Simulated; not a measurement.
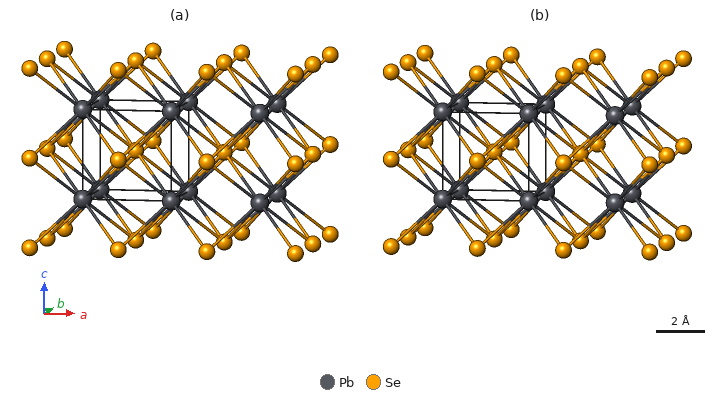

Left: a symmetric starting cell of PbSe. Right: the same structure after one change, at the same scale. Style: ball-and-stick. Shown: the cell of the calculation, repeated 2 × 1 × 1 with one cell outlined, slightly off an axis.

Method: DFT PBEsol, scalar-relativistic, plane waves, PAW. Set-up: plane-wave cutoff 420 eV; k-point mesh 12 × 12 × 12; occupations gaussian; smearing width 0.1 eV; no spin polarisation.

> What was changed?

All lengths are scaled by −2.7 % (volume −7.9 %), the atoms keeping their fractional coordinates. No relaxation follows. The starting cell wasn't computed here and needn't be at equilibrium, so pressure and forces aren't due to the change alone.

> How do the computed properties respond?

The pressure is 0.9 GPa (not all of it need come from the change, since the unchanged cell can be under pressure at this level too). All forces vanish by symmetry. Near-neighbour distances before and after: Pb–Se 3.277 → 3.189 Å. The space group stays Pm-3m (No. 221).

Run time: the PBEsol single point behind this (2 atoms in its input) took 9.7 s (wall time) on one thread (processor not recorded). The command was `dft run input.yaml --threads 1 --pin off --max-ram 1331MiB --backend cpu --events-out ev --progress --plain --runs-dir out`. The program was a development build.
